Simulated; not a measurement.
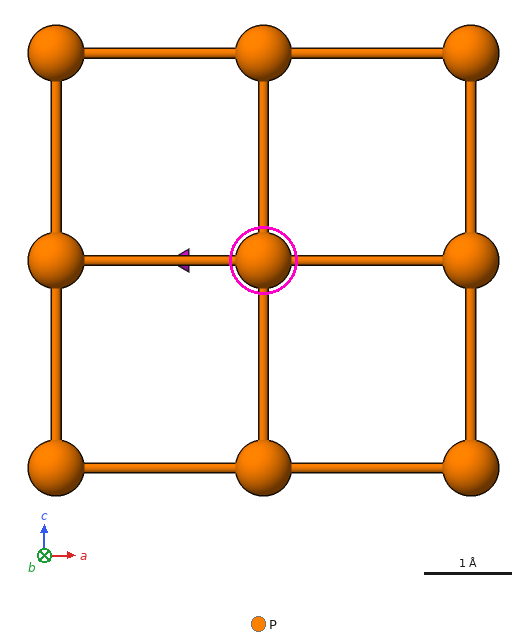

Energy scan for solid P (Pm-3m), in which P1 (one in each cell of 8 atoms) is moved towards the nearest copy of atom 3 (P) at 2.390 Å, all else fixed. The picture shows the reference cell. The purple arrows give the direction of positive displacement. The ringed atoms are those of the scanned coordinate. A ball-and-stick model of the cell of the calculation, seen along the b axis.

The calculation used DFT PBEsol+D3(BJ), scalar-relativistic, plane waves, PAW. Set-up: plane-wave cutoff 420 eV; k-point mesh 12 × 12 × 12; occupations gaussian; smearing width 0.15 eV; no spin polarisation. Energies (free energies at the smearing named) are counted from the relaxed crystal.

The input:
```yaml
crystal:
  lattice:
    - [0.0, -4.7809616574, 0.0]
    - [-4.7809616574, 0.0, 0.0]
    - [0.0, 0.0, -4.7812968384]
  atoms:
    - { symbol: P, position: [0.5, 0.5, 0.5] }
    - { symbol: P, position: [0.5, 0.5, 0.0] }
    - { symbol: P, position: [0.0, 0.5, 0.5] }
    - { symbol: P, position: [0.0, 0.5, 0.0] }
    - { symbol: P, position: [0.5, 0.0, 0.5] }
    - { symbol: P, position: [0.5, 0.0, 0.0] }
    - { symbol: P, position: [0.0, 0.0, 0.5] }
    - { symbol: P, position: [0.0, 0.0, 0.0] }
basis:
  ecutwfc: 420
kpoints:
  mp_grid: { grid: [12, 12, 12] }
hamiltonian:
  xc: pbesol
  dispersion: d3bj
scf:
  occupations: { method: gaussian, width: 0.15 }
output:
  forces: true
  stress: true
  eigenvalues: true
  write_density: true
  write_potential: true
  elf: true
  volumetric_format: npy
```

Run as
```bash
dft run input.yaml --threads 1 --pin off --max-ram 2560MiB --backend cpu --events-out ev --progress --plain --runs-dir out
```

**What energies does the calculation give (the displacement: −0.200, −0.150, −0.100, −0.050, 0.000, 0.050, 0.100, 0.125, 0.150, 0.175, 0.200 Å)?**

| displacement (Å) | E − E(ref) (meV/cell) |
| --- | --- |
| −0.200 | 104.1 |
| −0.150 | 54.0 |
| −0.100 | 22.7 |
| −0.050 | 5.6 |
| 0.000 | 0.0 |
| 0.050 | 5.6 |
| 0.100 | 22.7 |
| 0.125 | 36.4 |
| 0.150 | 54.0 |
| 0.175 | 76.4 |
| 0.200 | 104.1 |

Points that are alike by symmetry were computed once.

The lowest computed point lies at the displacement 0.00 Å (0.0 meV/cell). The end points stand at 104.1 meV/cell (−0.20 Å) and 104.1 meV/cell (0.20 Å). A fit over the points gives a curvature at zero of about 4.6 eV/Å². The well is symmetric. At the highest point the shortest interatomic distance is 2.19 Å, against 2.39 Å in the reference. The distortion takes the space group from Pm-3m to P4mm.

Timing: 7 of the runs behind this (PBEsol+D3(BJ) single point; inputs of 8 atoms) took 25 to 63 s of wall time each (median 47 s), on one thread of Intel Xeon Platinum 8488C (Sapphire Rapids). The hosts were shared with other jobs. The program was a development build.
